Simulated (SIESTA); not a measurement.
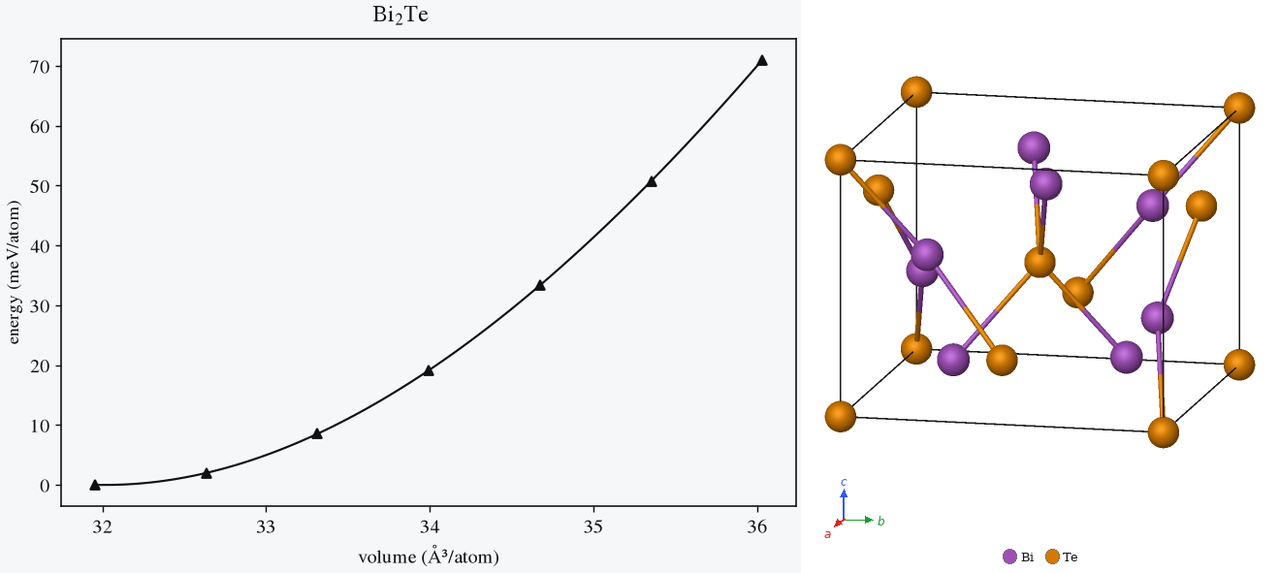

The figure shows the energy against volume for Bi₂Te, space group I-42d (No. 122). The conventional cell is drawn beside the plot.

The given structure:
```
Bi Te
1.0
    -4.00791    4.00791    3.17432
     4.00791   -4.00791    3.17432
     4.00791    4.00791   -3.17432
Bi Te
4 2
Direct
  0.45247 0.62500 0.32747
  0.29753 0.12500 0.67253
  0.87500 0.54753 0.17253
  0.37500 0.70247 0.82747
  0.75000 0.25000 0.50000
  0.00000 0.00000 0.00000
```

Method: DFT in numerical atomic orbitals with pseudopotentials, no spin polarisation; energies at scaled volumes of the given cell, shape and fractions fixed, counted from the fit's minimum, third-order Birch-Murnaghan fit (SIESTA 5.4.2). Level: LDA.

k mesh 4×4×4; occupations Fermi–Dirac; smearing width 0.05 eV; potentials PseudoDojo 0.4 standard, converted to PSML, two zetas on semicore shells; program settings basis DZP, mesh cutoff 500 Ry.

This calculation gives: equilibrium volume 32.02 Å³/atom and bulk modulus 56.3 GPa.

Now the level changes from LDA to PBE. The second calculation uses k mesh 6×6×6. How do these quantities change?

The equilibrium volume rises from 32.02 to 34.40 Å³/atom (+7.4 %) and the bulk modulus falls from 56.3 to 46.9 GPa (−17 %). As usual, the local density approximation binds more tightly than this gradient-corrected functional.

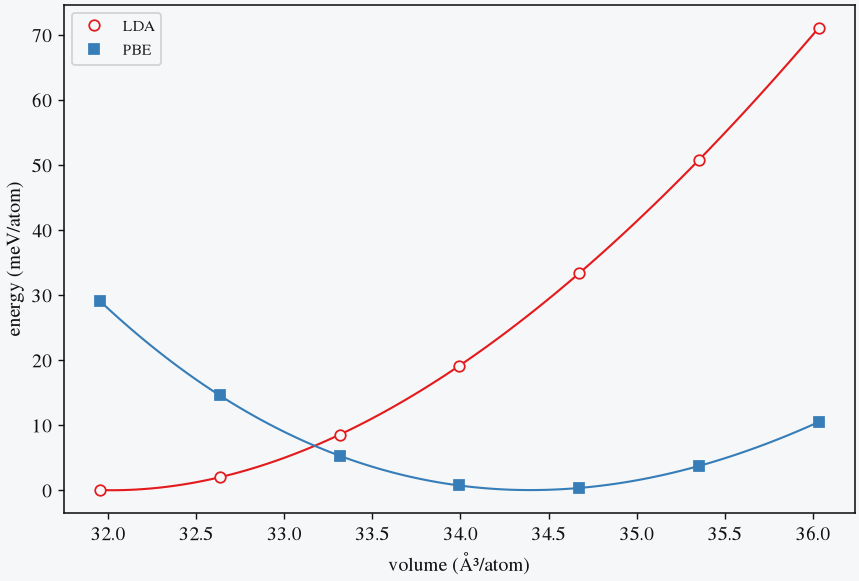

The two results together.

For LDA, limits of the calculation: the fit and the printed pressures may not fully agree, or the minimum may lie near the end of the range; mulliken charges of long orbitals; spin-orbit coupling left out, heavy elements; the atomic fractions, and in a volume scan the shape, are frozen while scaling, which makes layered, chain and framework solids too stiff.

For PBE, limits of the calculation: mulliken charges of long orbitals; spin-orbit coupling left out, heavy elements; the atomic fractions, and in a volume scan the shape, are frozen while scaling, which makes layered, chain and framework solids too stiff.

V0 and the bulk modulus come from third-order Birch–Murnaghan fits.

Wall-clock times with 6 atoms in the input: LDA single point (7 runs), 40 to 51 s each; PBE single point (7 runs), 94 s to 1.7 min each; LDA equation of state, 5.2 min; PBE equation of state, 12 min. They ran on one thread of AMD EPYC 9R45 (Zen 5) or Arm Neoverse V1. This isn't a like-for-like benchmark. The hosts were shared with other jobs.
